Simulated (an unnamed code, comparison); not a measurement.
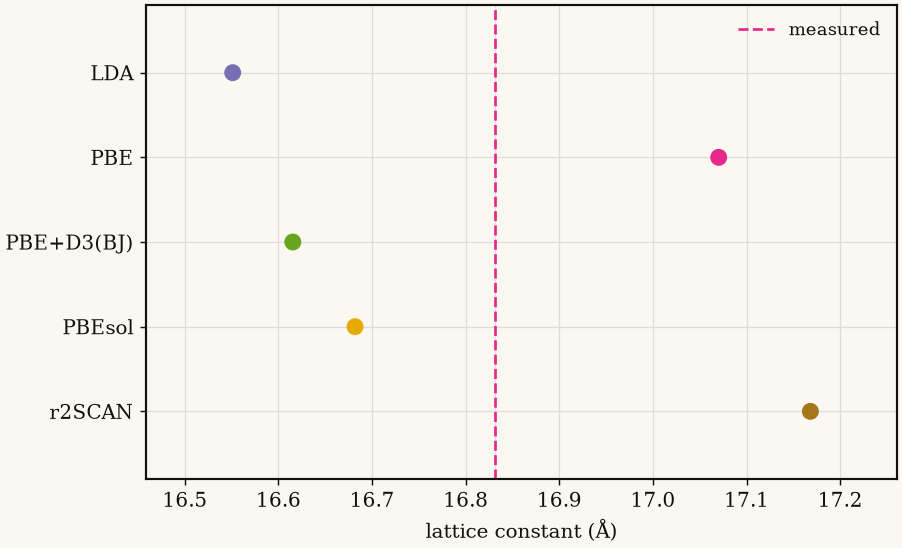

Computed with the unnamed code: density functional and related methods for the ideal system with static nuclei, beside a published experiment.

| setting | value |
| --- | --- |
| measurement temperature | 298 K |

Figure. Lattice constant c (P6_3/mmc, standard setting) by several levels of theory beside the measured value for LaAuSb (YPtAs-type hexagonal), space group P6_3/mmc (No. 194).

The measurement: synchrotron powder XRD, Rietveld; arc-melted and annealed at 850 C, minor impurity phases.

Settings: LDA: 420 eV, k mesh 9×9×2, own relaxed cell; PBE: 420 eV, k mesh 9×9×2, own relaxed cell; PBE+D3(BJ): 420 eV, k mesh 9×9×2, own relaxed cell; PBEsol: 420 eV, k mesh 9×9×2, own relaxed cell; r2SCAN: 500 eV, k mesh 9×9×2, own relaxed cell.

The measured value is 16.8315 ± 0.0004 Å. Nearest: PBEsol. From nearest to farthest: PBEsol 16.68 (−0.9 %); PBE+D3(BJ) 16.62 (−1.3 %); PBE 17.07 (+1.4 %); LDA 16.55 (−1.7 %); r2SCAN 17.17 (+2.0 %) (values in Å). The measurement lies within the span of the levels: LDA falls short and PBE overshoots, the usual pattern of over- and underbinding.

Caveats: about the measurement: powder sample contains secondary impurity phases; about the measurement and the calculation: same quantity in the same setting; measured at 298 K against static nuclei.

Notes kept with the whole set of runs made for this paper; some concern runs or levels that aren't shown here:
- Cells, moduli and phonons were computed without spin-orbit coupling.

Wall times with 12 atoms in the input, where recorded: PBE single point, 4.4 s; LDA cell relaxation, 2.1 min; PBEsol cell relaxation, 2.3 min; PBE+D3(BJ) cell relaxation, 2.3 min; PBE cell relaxation, 2.5 min; r2SCAN cell relaxation, 3.3 min. They ran on 4 threads of Arm Neoverse V1. Each time covers all that its run computed. The hosts were shared with other jobs. The unnamed code was a development build.
